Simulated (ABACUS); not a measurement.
# Energy of ZnO along an even scaling of the cell

System: ZnO (4 atoms in the cell).
Method: Kohn-Sham DFT of a periodic cell, PBEsol, PseudoDojo NC SR 0.4.1 PBEsol standard, no spin polarisation (ABACUS 3.10.1).

The 7 runs differ only in the geometry, by an even scaling of the cell at fixed fractional positions. The structure derives from an entry of the Crystallography Open Database.

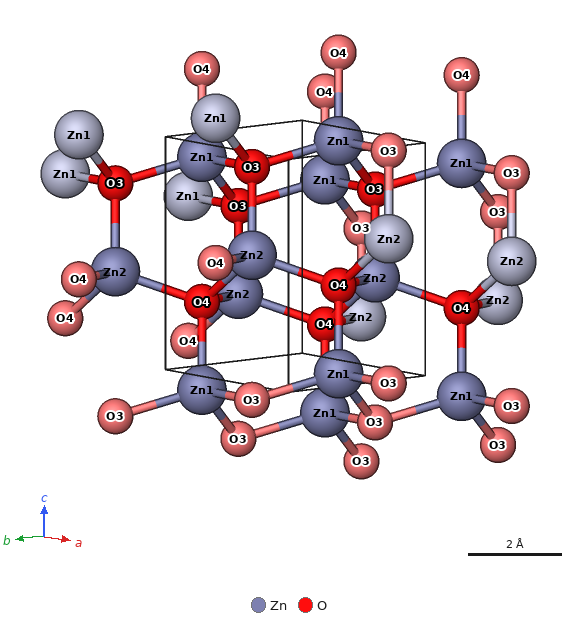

Figure 1. The structure of run 4 (ball-and-stick view of the cell of the calculation, repeated 2 × 2 × 1, seen at an oblique angle; neighbours outside the cell are drawn fainter; atoms are numbered from 1 in the order of the input). An atom can appear more than once, as a periodic image.

**Input file of run 4**
```
INPUT_PARAMETERS
suffix              ZnO
calculation         scf
basis_type          pw
pseudo_dir          ./
symmetry            1
dft_functional      pbesol
ecutwfc             84
pseudo_rcut         7
nspin               1
nbands              32
ks_solver           dav
smearing_method     fd
smearing_sigma      0.00367493
scf_thr             1e-08
scf_nmax            100
mixing_type         broyden
mixing_beta         0.7
cal_force           1
cal_stress          1
kpar                4
```

**File STRU of run 4**
```
ATOMIC_SPECIES
Zn 65.3800 Zn.upf
O 15.9990 O.upf

LATTICE_CONSTANT
1.8897261246

LATTICE_VECTORS
3.2493080000 0.0000000000 0.0000000000
-1.6246540000 2.8139832727 0.0000000000
0.0000000000 0.0000000000 5.2057090000

ATOMIC_POSITIONS
Direct

Zn
0.0
2
0.6666666667 0.3333333333 0.0000000000 1 1 1
0.3333333333 0.6666666667 0.5000000000 1 1 1

O
0.0
2
0.3333333333 0.6666666667 0.8790100000 1 1 1
0.6666666667 0.3333333333 0.3790100000 1 1 1
```

**File KPT of run 4**
```
K_POINTS
0
Gamma
9 9 5 0 0 0
```

Command:
```bash
OMP_NUM_THREADS=1 mpirun -np 4 abacus > log
```

Lattice vectors (Å) and fractional positions of run 4:
```
   3.249308    0.000000    0.000000
  -1.624654    2.813983    0.000000
   0.000000    0.000000    5.205709
Zn  0.666667  0.333333  0.000000
Zn  0.333333  0.666667  0.500000
O   0.333333  0.666667  0.879010
O   0.666667  0.333333  0.379010
```

Run 3 differs from it as follows:
```diff
-3.2493080000 0.0000000000 0.0000000000
--1.6246540000 2.8139832727 0.0000000000
-0.0000000000 0.0000000000 5.2057090000
+3.2274999067 0.0000000000 0.0000000000
+-1.6137499533 2.7950969099 0.0000000000
+0.0000000000 0.0000000000 5.1707703030
```

**Results, with one run withheld**

```csv
run,volume per atom (Å³),"free energy per atom, from the lowest run given (meV)",pressure (GPa),gap on the mesh (eV)
1,11.186,11.75,7.74,0.86
2,11.424,2.93,4.18,0.83
3,11.662,?,?,?
4,11.900,0.00,−2.03,0.76
5,12.138,4.89,−4.62,0.73
6,12.376,13.42,−6.93,0.70
7,12.614,25.22,−8.99,0.67
```

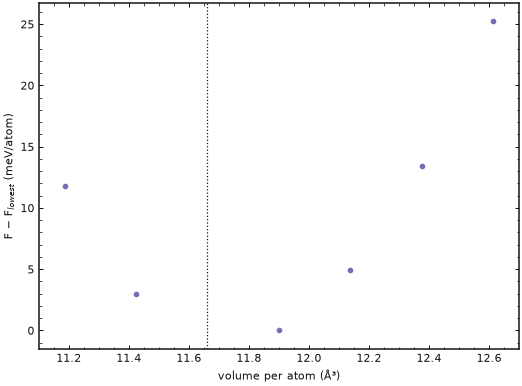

Figure 2. Free energy per atom of the runs given; the dotted line marks run 3.

Fit the runs given and predict run 3.

A cubic polynomial in V^(−2/3) (the Birch–Murnaghan form), fitted to the 6 runs given, misses them by under 0.01 meV per atom. With x = V^(−2/3) − 0.19162 Å⁻², it reads F = 0.28621 − 1291.1 x + 3.181e+05 x² + 3.7744e+05 x³ (meV per atom). At run 3 it gives −0.81 meV per atom, and the run itself gives −0.81. The slope of the fit gives a pressure −dF/dV of 0.93 GPa there, and the run prints 0.87 GPa. The two needn't agree exactly: the fit is approximate, and the printed stress carries an error of its own. The fit has its minimum at 11.735 Å³ per atom, where V d²F/dV² gives 146 GPa. Cell shape and fractional positions are held, so this is the stiffness under even scaling; the relaxed bulk modulus wasn't computed. The gap on the mesh goes, without turning, from 0.86 eV in run 1 to 0.67 eV in run 7; run 3 has 0.79 eV. These are gaps of this functional on this mesh, which can miss the band edges; they aren't the measured gap.

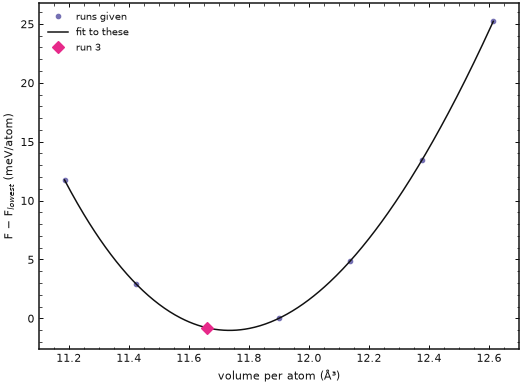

Figure 3. The fit and the withheld run.

**Some lines of the output (run 3)**
```
[...]
 E_Fermi        0.6919091921         9.4139075116
 E_Fermi        0.8435508978         11.4770987631
 E_Fermi        0.7532061772         10.2478957786
 E_Fermi        0.7602967979         10.3443686227
 E_Fermi        0.7591269930         10.3284526104
 E_Fermi        0.7586058452         10.3213620304
 E_Fermi        0.7589936311         10.3266381292
 E_Fermi        0.7590762045         10.3277615970
 E_KS(sigma->0) -901.7148601313      -12268.4600690591
 E_Fermi        0.7590895976         10.3279438193
 final etot is -12268.460071 eV
 EFERMI = 10.327943819 eV
 TOTAL-PRESSURE: 8.701958 KBAR
 !FINAL_ETOT_IS -12268.4600709067017306 eV
```

Cost: 7 timed runs behind this (PBEsol equation of state; inputs of 4 atoms) needed 25 to 33 s of wall time each (median 26 s), on 4 MPI ranks of Intel Xeon Platinum 8259CL (Skylake/Cascade Lake). The hosts were shared, so the times are rough.
